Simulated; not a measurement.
A series of calculations on ZrH2

Part 1: Relaxation

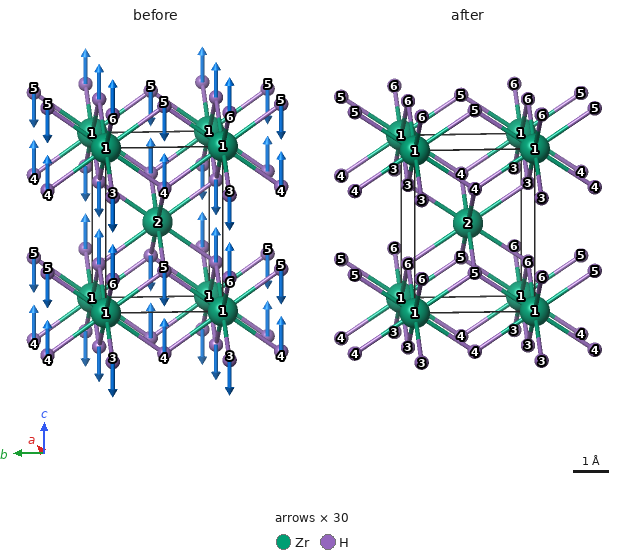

The structure of crystalline ZrH$_{2}$ (set up in Immm) before (left) and after (right) a relaxation, at one scale. The blue arrows give the displacements (the part carried along by the change of the cell is left out), 30 times their true length.

A ball-and-stick model of the cell of the calculation, seen from a free direction.

Case: uniaxial strain along a of -2.0 %; b, c and atoms relaxed.

Level of theory: DFT PBE, scalar-relativistic, plane waves, PAW. (plane-wave cutoff 420 eV; k-point mesh 10 × 10 × 8; occupations gaussian; smearing width 0.1 eV; no spin polarisation; cell relaxed at fixed a, angles; force threshold 0.008 eV/Å; at most 40 steps)

Question: What changed between the two?

Answer: The energy falls by 1.9 meV per atom in 6 accepted moves (8 points after the start). Largest force component: 0.1 eV/Å at the start, 0.00054 eV/Å at the end. The pressure goes from 1.42 to −0.22 GPa. The line search rejected the trial step at point 1 of the run, counted from 0. The SCF was repeated once at an unchanged geometry on a basis and grid sized afresh for the cell, which shifted the energy by 0.1 meV per atom at most. The largest moves relative to the cell, 0.035 Å, are those of H3, H4, H5 and H6. H4 goes along +c. Zr stays in place. The drawn cell changes as follows: a unchanged at 3.332 Å, b 3.417 → 3.507 Å (+2.7 %), c 4.832 → 4.761 Å (−1.5 %); the volume changes by +1.1 %. Some distances before and after: Zr1–Zr1 3.417 → 3.507 Å, Zr1–H3 2.058 → 2.068 Å, Zr1–H4 2.092 → 2.100 Å. Among the angles between lasting bonds that change: Zr1–H4–Zr1 109.5° → 113.2°. The space group stays Immm (No. 71). The run took roughly 80 core-seconds on a shared host.

Part 2: Relaxation

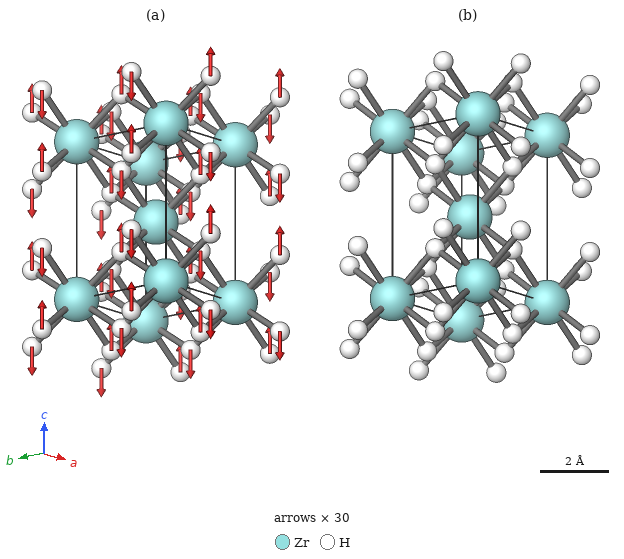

The structure of solid ZrH2 (set up in Immm) before (left) and after (right) a relaxation, at one scale. The red arrows give the displacements (the part carried along by the change of the cell is left out), 30 times their true length.

Style: ball-and-stick. Shown: the cell of the calculation, from a free direction.

Case: uniaxial strain along a of -4.0 %; b, c and atoms relaxed.

These are results of an electronic-structure code, DFT PBE, scalar-relativistic, plane waves, PAW, not measurements. Set-up: plane-wave cutoff 420 eV; k-point mesh 10 × 10 × 8; occupations gaussian; smearing width 0.1 eV; no spin polarisation; cell relaxed at fixed a, angles; force threshold 0.008 eV/Å; at most 40 steps.

> What changed between the two?

Over 9 accepted moves (12 points after the start) the energy falls by 4.6 meV per atom. The largest force component goes from 0.016 to 0.00015 eV/Å. The pressure goes from 2.82 to 0.18 GPa. The line search rejected the trial step at point 1 of the run, counted from 0. The SCF was repeated twice at an unchanged geometry on a basis and grid sized afresh for the cell, which shifted the energy by 0.3 meV per atom at most. The largest moves relative to the cell, 0.030 Å, are those of H atoms. Zr stays in place. Cell: a unchanged at 3.264 Å, b 3.434 → 3.290 Å (−4.2 %), c 4.856 → 5.147 Å (+6.0 %). Volume +1.6 %. Among the contacts that change: Zr–Zr 3.434 → 3.290 Å, Zr–Zr 3.392 → 3.463 Å, H–Zr 2.055 → 2.083 Å. Bond angles that change, for instance: Zr–H–Zr 111.1° → 104.3°, Zr–H–Zr 110.1° → 112.4°. The space group stays Immm (No. 71).

Part 3: Series

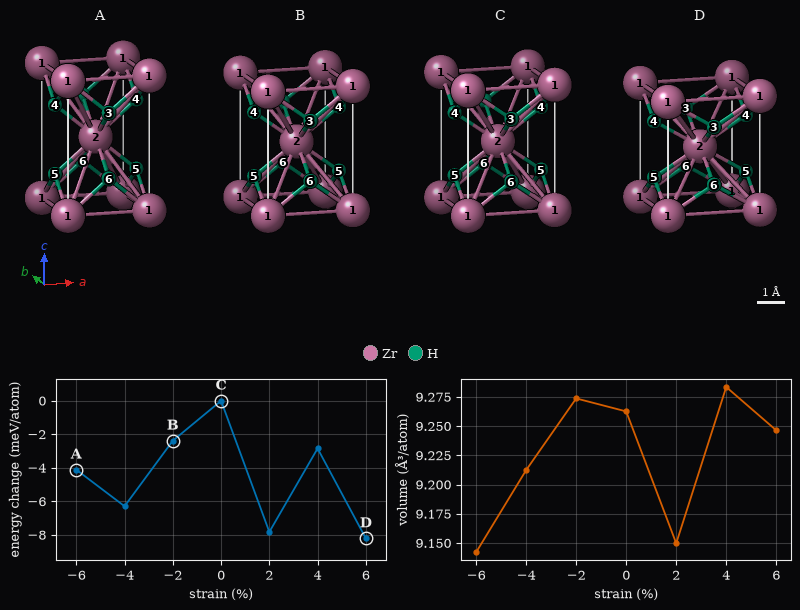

Members of a series of calculations on solid ZrH2 (set up in Fm-3m), marked on the first curve. A ball-and-stick model of the cell of the calculation, seen slightly off an axis.

These are results of DFT PBE, scalar-relativistic, plane waves, PAW, not measurements. (plane-wave cutoff 420 eV; k-point mesh 10 × 10 × 8; occupations gaussian; smearing width 0.1 eV; no spin polarisation)

Describe the series.

Answer. Uniaxial strain along a; b, c and atoms relaxed. A (strain −6.0 %): energy change −4.1 meV/atom, volume 9.14 Å³ per atom. B (strain −2.0 %): energy change −2.4 meV/atom, volume 9.27 Å³ per atom. C (strain 0.0 %): energy change 0.0 meV/atom, volume 9.26 Å³ per atom. D (strain 6.0 %): energy change −8.2 meV/atom, volume 9.25 Å³ per atom. The rest compares A with D. Cell: a 3.196 → 3.604 Å (+12.8 %), b 3.318 → 3.526 Å (+6.3 %), c 5.173 → 4.367 Å (−15.6 %). Volume +1.1 %. Some distances before and after: Zr–Zr 3.196 → 3.604 Å, Zr–Zr 3.318 → 3.526 Å, Zr–Zr 3.464 → 3.335 Å.
